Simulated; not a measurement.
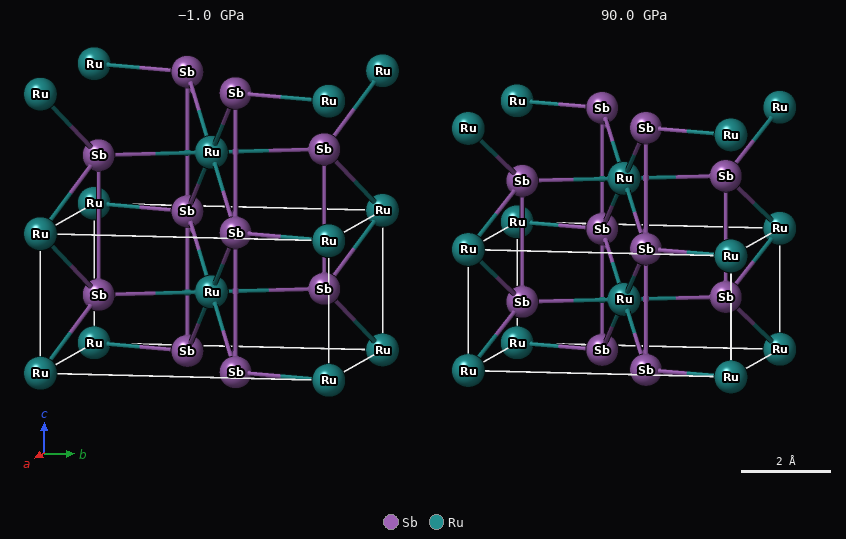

Crystalline Sb2Ru (set up in Pnnm), relaxed (cell and atoms) at several target pressures. The picture shows the first and the last member. A ball-and-stick model of the cell of the calculation, repeated 1 × 1 × 2 with one cell outlined, seen slightly off an axis.

Computed with an electronic-structure code: DFT PBEsol, scalar-relativistic, plane waves, PAW. (plane-wave cutoff 420 eV; k-point mesh 6 × 6 × 12 at −1.0 to 50.0, 8 × 6 × 12 at 90.0 GPa; occupations gaussian; smearing width 0.1 eV; no spin polarisation; cell and atoms relaxed; force threshold 0.008 eV/Å)

```
pressure (GPa)  volume (Å³/atom)  a (Å)  b (Å)  c (Å)
          −1.0            21.173  5.968  6.679  3.187
           0.0            21.012  5.957  6.664  3.176
           1.0                 ?      ?      ?      ?
           4.0            20.414  5.912  6.608  3.135
          12.0            19.453  5.836  6.518  3.069
          25.0            18.293  5.738  6.404  2.987
          50.0            16.769  5.595  6.248  2.878
          90.0            15.207  5.427  6.084  2.763
```

Question: One row is withheld. What does the calculation give there?

Answer: Murnaghan's form V = V₀(1 + B′P/B₀)^(−1/B′), with V₀ = 21.012 Å³ from the row at zero pressure, fits the other rows with B₀ = 134 GPa and B′ = 4.12 (largest miss 0.022 Å³). At 1.0 GPa it gives 21.012 × (1 + 4.12 × 1.0/134)^(−1/4.12) = 20.858 Å³ per atom. The calculation gives 20.853 Å³/atom (a = 5.946 Å, b = 6.648 Å, c = 3.165 Å). The estimate is 0.005 Å³/atom too high. From the first member to the last: Ru–Ru 3.187 → 2.763 Å, Sb–Sb 3.187 → 2.763 Å, Sb–Sb 2.894 → 2.560 Å.

The whole series:

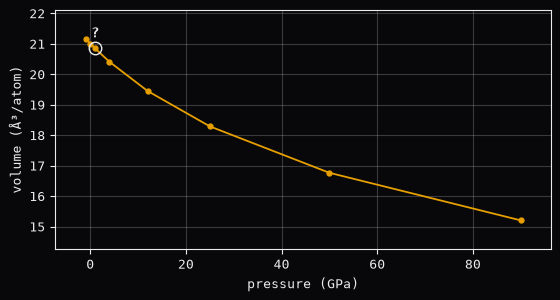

Each member starts from this one structure; whether another phase lies lower wasn't checked.

Time and hardware: 8 of the runs behind this (inputs of 6 atoms) took 1.9 to 5.6 min of wall time each (median 4.2 min), on one thread of Arm Neoverse V1 or Arm Neoverse V2. For example: PBEsol cell relaxation, 1.9 min. Launch command: `dft run input.yaml --threads 1 --pin off --max-ram 2560MiB --backend cpu --events-out ev --progress --plain --runs-dir out`. The hosts were shared, and the program was a development build.
